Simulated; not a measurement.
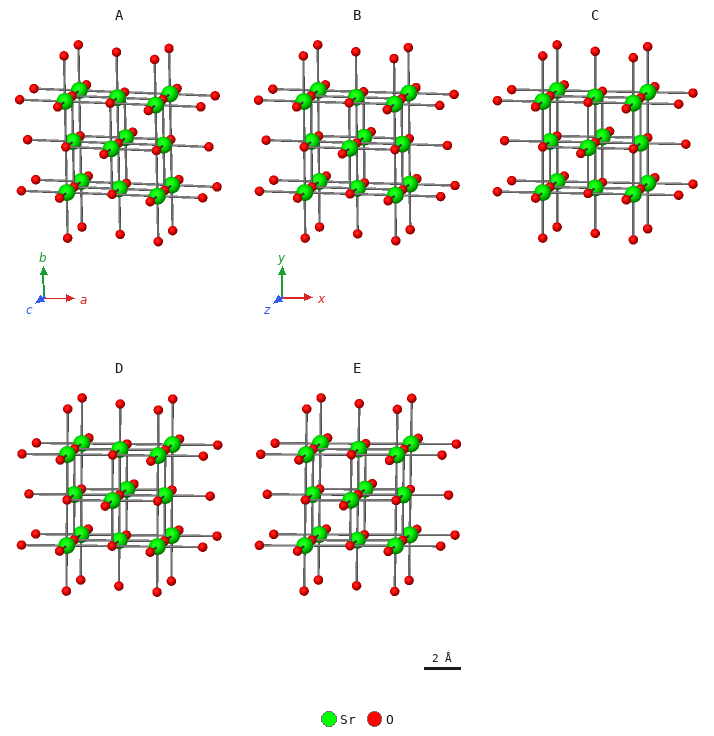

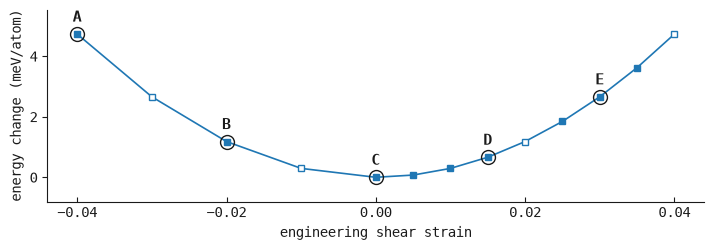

A scan of a crystal of SrO (Fm-3m): the cell is strained in shear in the xy plane, with the atoms kept at their fractional coordinates. x, y and z are the Cartesian axes of the input. The lettered frames are marked on the plot. Hollow markers are points alike by symmetry, not computed again. Style: ball-and-stick. Shown: the conventional cell (4 times the calculation's cell), along the c axis, with a slight tilt. Lengths and directions refer to the drawn axes.

The calculation used DFT r2SCAN, scalar-relativistic, plane waves, PAW. Settings: plane-wave cutoff 500 eV; k-point mesh 8 × 8 × 8; occupations gaussian; smearing width 0.05 eV; no spin polarisation. Energies (free energies at the smearing named) are counted from the cell as listed in its source, which wasn't relaxed.

### What does the scan show?

Of the computed points the lowest is at the strain 0.00, 0.00 meV/atom. At the ends of the scan the energy is 4.73 meV/atom (−0.04) and 4.73 meV/atom (0.04). The unrelaxed reference is under a pressure of 1.1 GPa. The distortion takes the space group from Fm-3m to Immm. At the strain −0.04 the cell of the drawing goes a 5.140 → 5.141 Å, b 5.140 → 5.141 Å, γ 90.0° → 92.3°.

Cost: 9 of the runs behind this (r2SCAN single point; inputs of 2 atoms) took 2 to 6.3 s of wall time each (median 5 s), on one thread of Arm Neoverse V2. Launch command: `dft run input.yaml --threads 1 --pin off --max-ram 2560MiB --backend cpu --events-out ev --progress --plain --runs-dir out`. The hosts were shared, and the program was a development build.
